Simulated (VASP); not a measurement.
Optical-spectrum calculation of BN (part 2 of 3)

The same run, continued: BN (F-43m, 2 atoms in the cell); Kohn-Sham DFT of a periodic cell, optB88-vdW, VASP PAW PBE potentials, recommended, release 54, spin-polarised (VASP 6.6.1); cutoff 520 eV, 13×13×13 k-mesh, fermi-dirac of 0.05 eV, collinear spins. The structure derives from a Materials Project entry. It belongs to a series of runs on one base structure; here: volume scaled by 1.08.

Geometry of the input (Å; fractional positions):
```
0.0000  1.8601  1.8601
1.8601  0.0000  1.8601
1.8601  1.8601  0.0000
N  0.2500  0.2500  0.2500
B  0.0000  0.0000  0.0000
```

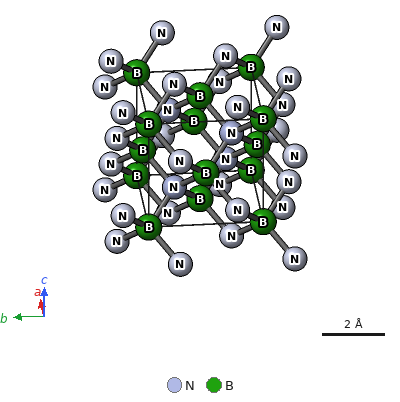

Fig. 1: The structure (ball-and-stick view of the cell 4 times as large as that of the calculation, set on its symmetry axes, seen at an oblique angle; neighbours outside the cell are drawn fainter).

### Parts of OUTCAR, continued
```
------------------------ aborting loop because EDIFF is reached ----------------------------------------

  FORCE on cell =-STRESS in cart. coord.  units (eV):
  Direction    XX          YY          ZZ          XY          YZ          ZX
  --------------------------------------------------------------------------------------
  -------------------------------------------------------------------------------------
  Total       -2.0396751     -2.0396751     -2.0396751      0.0000000      0.0000000      0.0000000
  in kB     -253.8771987   -253.8771987   -253.8771987      0.0000000      0.0000000      0.0000000
  external PRESSURE =    -253.8771987 kB  Pullay stress =       0.0000000 kB

 VOLUME and BASIS-vectors are now :
 -----------------------------------------------------------------------------
  energy-cutoff  :      520.00
  volume of cell :       12.87
      direct lattice vectors                 reciprocal lattice vectors
     0.000000000  1.860112861  1.860112861    -0.268800894  0.268800894  0.268800894
     1.860112861  0.000000000  1.860112861     0.268800894 -0.268800894  0.268800894
     1.860112861  1.860112861  0.000000000     0.268800894  0.268800894 -0.268800894

 POSITION                                       TOTAL-FORCE (eV/Angst)
 -----------------------------------------------------------------------------------
      0.93006      0.93006      0.93006        -0.000000     -0.000000     -0.000000
      0.00000      0.00000      0.00000         0.000000      0.000000      0.000000
 -----------------------------------------------------------------------------------
    total drift:                               -0.000000     -0.000000      0.000000

  FREE ENERGIE OF THE ION-ELECTRON SYSTEM (eV)
  ---------------------------------------------------
  free  energy   TOTEN  =       -15.4252228217 eV

  energy  without entropy=      -15.4252228216  energy(sigma->0) =      -15.42522282

Total vdW correction in eV:      0.9170509

 electrical conductivity sigma (Mega S m-1) (frequency dependency in vasprun.xml)
  --------------------------------------------------------------------------------------
       0.000       0.000       0.000
       0.000       0.000       0.000
      -0.000       0.000       0.000

  frequency dependent IMAGINARY DIELECTRIC FUNCTION (independent particle, no local field effects) density-density
     E(ev)      X         Y         Z        XY        YZ        ZX
  --------------------------------------------------------------------------------------------------------------
     0.00000     0.00000     0.00000     0.00000     0.00000     0.00000     0.00000
     1.41881     0.00782     0.00782     0.00782     0.00000     0.00000     0.00000
     2.83761     0.01740     0.01740     0.01740     0.00000     0.00000     0.00000
     4.25642     0.03172     0.03172     0.03172     0.00000     0.00000     0.00000
     5.67522     0.05851     0.05851     0.05851     0.00000     0.00000     0.00000
     7.09403     0.13018     0.13018     0.13018     0.00000     0.00000     0.00000
     8.51283     1.52520     1.52520     1.52520     0.00000     0.00000     0.00000
     9.93164     9.11226     9.11226     9.11226     0.00000     0.00000    -0.00000
    11.35045    16.90073    16.90073    16.90073     0.00000     0.00000    -0.00000
    12.76925     6.75881     6.75881     6.75881    -0.00000     0.00000     0.00000
    14.18806     7.21544     7.21544     7.21544     0.00000     0.00000     0.00000
    15.60686     2.61238     2.61238     2.61238     0.00000     0.00000    -0.00000
    17.02567     1.86250     1.86250     1.86250    -0.00000     0.00000    -0.00000
    18.44447     1.05895     1.05895     1.05895     0.00000    -0.00000     0.00000
    19.86328     1.26900     1.26900     1.26900     0.00000    -0.00000    -0.00000
    21.28209     0.86231     0.86231     0.86231    -0.00000    -0.00000    -0.00000
    22.70089     0.91195     0.91195     0.91195     0.00000     0.00000    -0.00000
    24.11970     0.64310     0.64310     0.64310     0.00000     0.00000    -0.00000
    25.53850     0.51539     0.51539     0.51539     0.00000    -0.00000    -0.00000
    26.95731     0.55000     0.55000     0.55000     0.00000     0.00000    -0.00000
    28.37611     0.49527     0.49527     0.49527     0.00000     0.00000     0.00000
    29.79492     0.60297     0.60297     0.60297     0.00000    -0.00000    -0.00000
    31.21373     0.33898     0.33898     0.33898     0.00000     0.00000    -0.00000
    32.63253     0.43934     0.43934     0.43934     0.00000     0.00000     0.00000
    34.05134     0.24672     0.24672     0.24672     0.00000     0.00000    -0.00000
    35.47014     0.15294     0.15294     0.15294     0.00000    -0.00000    -0.00000
    36.88895     0.17221     0.17221     0.17221     0.00000     0.00000    -0.00000
    38.30776     0.11954     0.11954     0.11954     0.00000     0.00000    -0.00000
    39.72656     0.17499     0.17499     0.17499     0.00000    -0.00000    -0.00000
    41.14537     0.16079     0.16079     0.16079     0.00000    -0.00000    -0.00000
    42.56417     0.18759     0.18759     0.18759     0.00000     0.00000    -0.00000
    43.98298     0.19061     0.19061     0.19061     0.00000    -0.00000     0.00000
    45.40178     0.17760     0.17760     0.17760     0.00000     0.00000    -0.00000
    46.82059     0.11144     0.11144     0.11144     0.00000     0.00000    -0.00000
    48.23940     0.08995     0.08995     0.08995     0.00000    -0.00000    -0.00000
    49.65820     0.08658     0.08658     0.08658     0.00000    -0.00000    -0.00000
    51.07701     0.05405     0.05405     0.05405     0.00000     0.00000    -0.00000
    52.49581     0.07268     0.07268     0.07268     0.00000    -0.00000    -0.00000
    53.91462     0.09746     0.09746     0.09746     0.00000     0.00000    -0.00000
    55.33342     0.08820     0.08820     0.08820     0.00000    -0.00000    -0.00000
    56.75223     0.10386     0.10386     0.10386     0.00000    -0.00000    -0.00000
    58.17104     0.07165     0.07165     0.07165     0.00000     0.00000    -0.00000
    59.58984     0.06724     0.06724     0.06724     0.00000     0.00000    -0.00000
    61.00865     0.05220     0.05220     0.05220     0.00000    -0.00000    -0.00000
    62.42745     0.06109     0.06109     0.06109     0.00000     0.00000    -0.00000
    63.84626     0.05133     0.05133     0.05133     0.00000     0.00000    -0.00000
    65.26506     0.04816     0.04816     0.04816     0.00000     0.00000    -0.00000
    66.68387     0.04939     0.04939     0.04939     0.00000    -0.00000    -0.00000
    68.10268     0.04231     0.04231     0.04231     0.00000    -0.00000    -0.00000
    69.52148     0.04073     0.04073     0.04073     0.00000     0.00000    -0.00000
    70.94029     0.02610     0.02610     0.02610     0.00000    -0.00000    -0.00000
    72.35909     0.03351     0.03351     0.03351     0.00000     0.00000    -0.00000
    73.77790     0.03106     0.03106     0.03106     0.00000     0.00000    -0.00000
    75.19670     0.02376     0.02376     0.02376     0.00000    -0.00000    -0.00000
    76.61551     0.03139     0.03139     0.03139     0.00000     0.00000    -0.00000
    78.03432     0.03495     0.03495     0.03495     0.00000     0.00000    -0.00000
    79.45312     0.02674     0.02674     0.02674     0.00000     0.00000    -0.00000
    80.87193     0.02414     0.02414     0.02414     0.00000     0.00000    -0.00000
    82.29073     0.02074     0.02074     0.02074     0.00000     0.00000    -0.00000
    83.70954     0.01704     0.01704     0.01704     0.00000    -0.00000    -0.00000
    85.12834     0.01579     0.01579     0.01579     0.00000     0.00000    -0.00000
    86.54715     0.01594     0.01594     0.01594     0.00000    -0.00000    -0.00000
    87.96596     0.01462     0.01462     0.01462     0.00000     0.00000    -0.00000
    89.38476     0.02104     0.02104     0.02104     0.00000     0.00000    -0.00000
    90.80357     0.02504     0.02504     0.02504     0.00000     0.00000    -0.00000
    92.22237     0.02279     0.02279     0.02279     0.00000     0.00000    -0.00000
    93.64118     0.01868     0.01868     0.01868     0.00000    -0.00000    -0.00000
    95.05998     0.01495     0.01495     0.01495     0.00000     0.00000    -0.00000
    96.47879     0.00972     0.00972     0.00972     0.00000     0.00000    -0.00000
    97.89760     0.01183     0.01183     0.01183     0.00000     0.00000    -0.00000
    99.31640     0.00491     0.00491     0.00491     0.00000     0.00000    -0.00000
   100.73521     0.00817     0.00817     0.00817     0.00000     0.00000    -0.00000
   102.15401     0.00472     0.00472     0.00472     0.00000     0.00000    -0.00000
   103.57282     0.00400     0.00400     0.00400     0.00000     0.00000    -0.00000
   104.99162     0.00350     0.00350     0.00350     0.00000     0.00000    -0.00000
   106.41043     0.00259     0.00259     0.00259     0.00000     0.00000    -0.00000
   107.82924     0.00288     0.00288     0.00288     0.00000     0.00000    -0.00000
   109.24804     0.00306     0.00306     0.00306     0.00000    -0.00000    -0.00000
   110.66685     0.00031     0.00031     0.00031     0.00000     0.00000    -0.00000
   112.08565     0.00024     0.00024     0.00024     0.00000     0.00000    -0.00000
   113.50446     0.00017     0.00017     0.00017     0.00000     0.00000    -0.00000
   114.92327     0.00018     0.00018     0.00018     0.00000     0.00000    -0.00000
   116.34207     0.00014     0.00014     0.00014     0.00000     0.00000    -0.00000
   117.76088     0.00013     0.00013     0.00013     0.00000     0.00000    -0.00000
   119.17968     0.00012     0.00012     0.00012     0.00000     0.00000    -0.00000
   120.59849     0.00012     0.00012     0.00012     0.00000     0.00000    -0.00000
   122.01729     0.00011     0.00011     0.00011     0.00000     0.00000    -0.00000
   123.43610     0.00011     0.00011     0.00011     0.00000     0.00000    -0.00000
   124.85491     0.00010     0.00010     0.00010     0.00000     0.00000    -0.00000
   126.27371     0.00010     0.00010     0.00010     0.00000     0.00000    -0.00000
   127.69252     0.00009     0.00009     0.00009     0.00000     0.00000    -0.00000
   129.11132     0.00009     0.00009     0.00009     0.00000     0.00000    -0.00000
   130.53013     0.00009     0.00009     0.00009     0.00000     0.00000    -0.00000
   131.94893     0.00008     0.00008     0.00008     0.00000     0.00000    -0.00000
   133.36774     0.00008     0.00008     0.00008     0.00000     0.00000    -0.00000
   134.78655     0.00008     0.00008     0.00008     0.00000     0.00000    -0.00000
   136.20535     0.00007     0.00007     0.00007     0.00000     0.00000    -0.00000
   137.62416     0.00007     0.00007     0.00007     0.00000     0.00000    -0.00000
   139.04296     0.00007     0.00007     0.00007     0.00000     0.00000    -0.00000
   140.46177     0.00007     0.00007     0.00007     0.00000     0.00000    -0.00000

  frequency dependent      REAL DIELECTRIC FUNCTION (independent particle, no local field effects) density-density
     E(ev)        X           Y           Z          XY          YZ          ZX
  --------------------------------------------------------------------------------------------------------------
     0.00000     4.70784     4.70784     4.70784     0.00000     0.00000     0.00000
     1.41881     4.76238     4.76238     4.76238     0.00000     0.00000     0.00000
     2.83761     4.93784     4.93784     4.93784     0.00000     0.00000     0.00000
     4.25642     5.27767     5.27767     5.27767     0.00000     0.00000     0.00000
     5.67522     5.89372     5.89372     5.89372     0.00000     0.00000     0.00000
     7.09403     7.12823     7.12823     7.12823     0.00000     0.00000     0.00000
     8.51283    11.20836    11.20836    11.20836     0.00000     0.00000     0.00000
     9.93164    10.16397    10.16397    10.16397     0.00000     0.00000     0.00000
    11.35045     0.80113     0.80113     0.80113     0.00000     0.00000     0.00000
    12.76925    -2.84107    -2.84107    -2.84107     0.00000    -0.00000    -0.00000
    14.18806    -2.00219    -2.00219    -2.00219    -0.00000    -0.00000     0.00000
    15.60686    -2.69537    -2.69537    -2.69537     0.00000    -0.00000    -0.00000
    17.02567    -1.62486    -1.62486    -1.62486    -0.00000    -0.00000    -0.00000
    18.44447    -1.21506    -1.21506    -1.21506    -0.00000    -0.00000    -0.00000
    19.86328    -0.75275    -0.75275    -0.75275    -0.00000    -0.00000    -0.00000
    21.28209    -0.21535    -0.21535    -0.21535    -0.00000    -0.00000    -0.00000
    22.70089    -0.47881    -0.47881    -0.47881    -0.00000    -0.00000    -0.00000
    24.11970    -0.39801    -0.39801    -0.39801    -0.00000    -0.00000     0.00000
    25.53850     0.07692     0.07692     0.07692    -0.00000    -0.00000    -0.00000
    26.95731     0.00955     0.00955     0.00955    -0.00000    -0.00000     0.00000
    28.37611     0.10909     0.10909     0.10909     0.00000    -0.00000    -0.00000
    29.79492     0.13872     0.13872     0.13872    -0.00000    -0.00000     0.00000
    31.21373     0.37045     0.37045     0.37045     0.00000    -0.00000    -0.00000
    32.63253     0.07932     0.07932     0.07932     0.00000    -0.00000     0.00000
    34.05134     0.12064     0.12064     0.12064    -0.00000    -0.00000     0.00000
    35.47014     0.27601     0.27601     0.27601     0.00000    -0.00000    -0.00000
    36.88895     0.43716     0.43716     0.43716    -0.00000    -0.00000     0.00000
    38.30776     0.48009     0.48009     0.48009     0.00000    -0.00000    -0.00000
    39.72656     0.56551     0.56551     0.56551    -0.00000    -0.00000     0.00000
    41.14537     0.59477     0.59477     0.59477    -0.00000    -0.00000    -0.00000
    42.56417     0.62786     0.62786     0.62786     0.00000    -0.00000    -0.00000
    43.98298     0.61956     0.61956     0.61956    -0.00000    -0.00000    -0.00000
    45.40178     0.58300     0.58300     0.58300     0.00000    -0.00000    -0.00000
    46.82059     0.58704     0.58704     0.58704     0.00000    -0.00000    -0.00000
    48.23940     0.61579     0.61579     0.61579    -0.00000    -0.00000    -0.00000
    49.65820     0.66784     0.66784     0.66784     0.00000    -0.00000     0.00000
    51.07701     0.67684     0.67684     0.67684    -0.00000    -0.00000    -0.00000
    52.49581     0.69943     0.69943     0.69943     0.00000    -0.00000    -0.00000
    53.91462     0.74345     0.74345     0.74345    -0.00000    -0.00000     0.00000
    55.33342     0.74246     0.74246     0.74246    -0.00000    -0.00000    -0.00000
    56.75223     0.72986     0.72986     0.72986     0.00000    -0.00000    -0.00000
    58.17104     0.74281     0.74281     0.74281    -0.00000    -0.00000    -0.00000
    59.58984     0.76103     0.76103     0.76103    -0.00000    -0.00000    -0.00000
    61.00865     0.77856     0.77856     0.77856    -0.00000    -0.00000     0.00000
    62.42745     0.76610     0.76610     0.76610    -0.00000    -0.00000    -0.00000
    63.84626     0.78604     0.78604     0.78604     0.00000    -0.00000    -0.00000
    65.26506     0.78789     0.78789     0.78789    -0.00000    -0.00000    -0.00000
    66.68387     0.81509     0.81509     0.81509     0.00000    -0.00000     0.00000
    68.10268     0.79713     0.79713     0.79713    -0.00000    -0.00000    -0.00000
    69.52148     0.80577     0.80577     0.80577     0.00000    -0.00000    -0.00000
    70.94029     0.81930     0.81930     0.81930    -0.00000    -0.00000    -0.00000
    72.35909     0.82787     0.82787     0.82787    -0.00000    -0.00000    -0.00000
    73.77790     0.83845     0.83845     0.83845    -0.00000    -0.00000    -0.00000
    75.19670     0.85009     0.85009     0.85009    -0.00000    -0.00000     0.00000
    76.61551     0.85665     0.85665     0.85665    -0.00000    -0.00000     0.00000
    78.03432     0.85735     0.85735     0.85735    -0.00000    -0.00000    -0.00000
    79.45312     0.85404     0.85404     0.85404    -0.00000    -0.00000    -0.00000
    80.87193     0.86423     0.86423     0.86423    -0.00000    -0.00000    -0.00000
    82.29073     0.86521     0.86521     0.86521    -0.00000    -0.00000     0.00000
    83.70954     0.87078     0.87078     0.87078    -0.00000    -0.00000    -0.00000
    85.12834     0.87546     0.87546     0.87546    -0.00000    -0.00000     0.00000
    86.54715     0.88579     0.88579     0.88579    -0.00000    -0.00000    -0.00000
    87.96596     0.89218     0.89218     0.89218     0.00000    -0.00000    -0.00000
    89.38476     0.88805     0.88805     0.88805     0.00000    -0.00000     0.00000
    90.80357     0.88994     0.88994     0.88994    -0.00000    -0.00000    -0.00000
    92.22237     0.89205     0.89205     0.89205    -0.00000    -0.00000    -0.00000
    93.64118     0.88610     0.88610     0.88610    -0.00000    -0.00000    -0.00000
    95.05998     0.88929     0.88929     0.88929    -0.00000    -0.00000    -0.00000
    96.47879     0.89458     0.89458     0.89458    -0.00000    -0.00000     0.00000
    97.89760     0.89862     0.89862     0.89862    -0.00000    -0.00000    -0.00000
    99.31640     0.90282     0.90282     0.90282    -0.00000    -0.00000    -0.00000
   100.73521     0.90773     0.90773     0.90773    -0.00000    -0.00000    -0.00000
   102.15401     0.91000     0.91000     0.91000    -0.00000    -0.00000    -0.00000
   103.57282     0.91368     0.91368     0.91368    -0.00000    -0.00000    -0.00000
   104.99162     0.91556     0.91556     0.91556    -0.00000    -0.00000    -0.00000
   106.41043     0.91678     0.91678     0.91678    -0.00000    -0.00000    -0.00000
   107.82924     0.92111     0.92111     0.92111    -0.00000    -0.00000    -0.00000
   109.24804     0.92057     0.92057     0.92057    -0.00000    -0.00000    -0.00000
   110.66685     0.92462     0.92462     0.92462    -0.00000    -0.00000    -0.00000
   112.08565     0.92753     0.92753     0.92753    -0.00000    -0.00000    -0.00000
   113.50446     0.92997     0.92997     0.92997    -0.00000    -0.00000    -0.00000
   114.92327     0.93218     0.93218     0.93218    -0.00000    -0.00000    -0.00000
   116.34207     0.93424     0.93424     0.93424    -0.00000    -0.00000    -0.00000
   117.76088     0.93615     0.93615     0.93615    -0.00000    -0.00000    -0.00000
   119.17968     0.93795     0.93795     0.93795    -0.00000    -0.00000    -0.00000
   120.59849     0.93965     0.93965     0.93965    -0.00000    -0.00000    -0.00000
   122.01729     0.94127     0.94127     0.94127    -0.00000    -0.00000    -0.00000
   123.43610     0.94281     0.94281     0.94281    -0.00000    -0.00000    -0.00000
   124.85491     0.94428     0.94428     0.94428    -0.00000    -0.00000    -0.00000
   126.27371     0.94569     0.94569     0.94569    -0.00000    -0.00000    -0.00000
   127.69252     0.94703     0.94703     0.94703    -0.00000    -0.00000    -0.00000
   129.11132     0.94832     0.94832     0.94832    -0.00000    -0.00000    -0.00000
   130.53013     0.94956     0.94956     0.94956    -0.00000    -0.00000    -0.00000
   131.94893     0.95075     0.95075     0.95075    -0.00000    -0.00000    -0.00000
   133.36774     0.95190     0.95190     0.95190    -0.00000    -0.00000    -0.00000
   134.78655     0.95300     0.95300     0.95300    -0.00000    -0.00000    -0.00000
   136.20535     0.95406     0.95406     0.95406    -0.00000    -0.00000    -0.00000
```

The command was `mpirun -np 1 vasp_std > vasp.out`.
